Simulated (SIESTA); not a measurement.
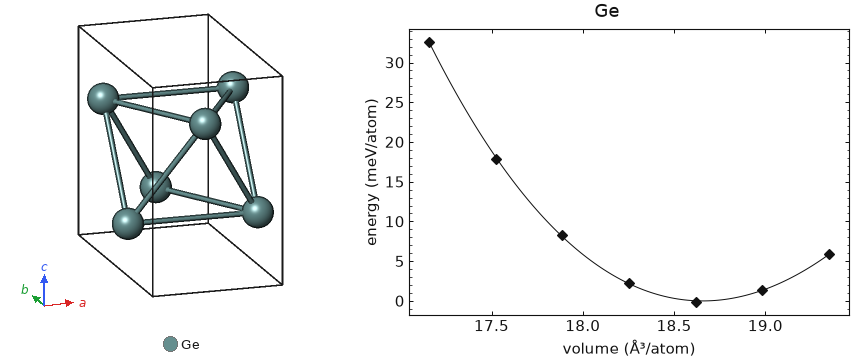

The plot gives the computed energy against volume for Ge, space group Cmcm (No. 63). The conventional cell is drawn beside the plot.

The given structure:
```
CELL_PARAMETERS angstrom
1.48805 -2.59469 0.00000
1.48805 2.59469 0.00000
0.00000 0.00000 4.72760
ATOMIC_POSITIONS crystal
Ge 0.33345 0.66655 0.25000
Ge 0.66655 0.33345 0.75000
```

How it was computed, with SIESTA 5.4.2: DFT in numerical atomic orbitals with pseudopotentials, no spin polarisation; energies at scaled volumes of the given cell, shape and fractions fixed, counted from the fit's minimum, third-order Birch-Murnaghan fit. Level: PBEsol.

k mesh 10×10×6; occupations Fermi–Dirac; smearing width 0.05 eV; potentials PseudoDojo 0.4 standard, converted to PSML, two zetas on semicore shells; program settings basis DZP, mesh cutoff 800 Ry.

This calculation gives: equilibrium volume 18.66 Å³/atom and bulk modulus 77.1 GPa.

Now the level changes from PBEsol to LDA. Predict the effect.

The equilibrium volume falls from 18.66 to 18.27 Å³/atom (−2.1 %) and the bulk modulus rises from 77.1 to 78.8 GPa (+2.2 %).

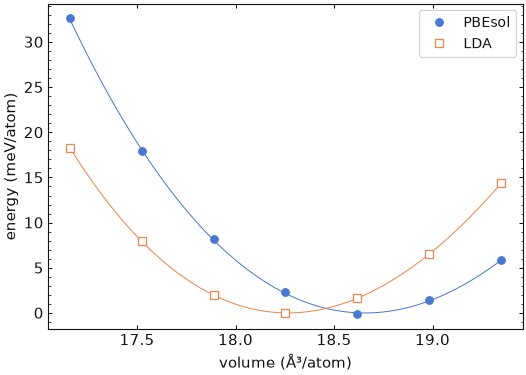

The two results together.

For both, limits of the calculation: mulliken charges mean little with such far-reaching orbitals; the atomic fractions, and in a volume scan the shape, are frozen while scaling, which makes layered, chain and framework solids too stiff.

V0 and the bulk modulus come from third-order Birch–Murnaghan fits.

Wall-clock times with 2 atoms in the input: PBEsol single point (7 runs), 71 to 84 s each; LDA single point (7 runs), 1.7 to 2.1 min each; PBEsol equation of state, 8.7 min; LDA equation of state, 13 min. They ran on one thread of Arm Neoverse V1 or Intel Xeon Platinum 8259CL (Skylake/Cascade Lake). Each time covers all that its run computed. The hosts were shared with other jobs.
